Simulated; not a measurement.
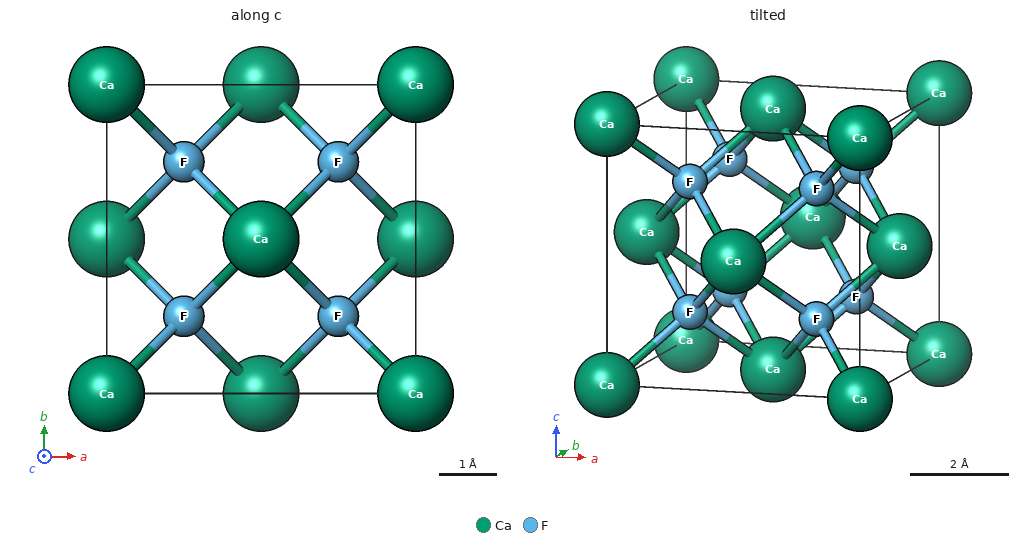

This ball-and-stick model is shown along the c axis and slightly off an axis. The frame is the conventional unit cell; atoms at its boundary are shown with their periodic copies.

CaF2, space group Fm-3m (No. 225), a = 5.44 Å, b = 5.44 Å, c = 5.44 Å, α = 90.00°, β = 90.00°, γ = 90.00°.

Results below were computed with an electronic-structure code, G0W0 on r2SCAN, plane waves, PAW; the settings were plane waves to 500 eV, k-points about 0.33 Å⁻¹ apart, no spin polarisation.

> Is it conducting or gapped at this level?

An insulator with a GW gap of 10.90 eV on the k-mesh; by the Kohn–Sham levels that the GW step starts from, with a gap of 8.03 eV, indirect; the smallest direct gap is 8.29 eV.

The model was built from a structure as deposited in the Crystallography Open Database. Earlier steps of the study may have refined or changed the cell and positions. The program was used for an electronic-structure calculation on it.

The run behind this (3 atoms in its input) took 34 s (wall time) on one NVIDIA H100 GPU, with 2 threads of AMD EPYC 7R13 (Zen 3). The host was shared with other jobs. The program was a development build.
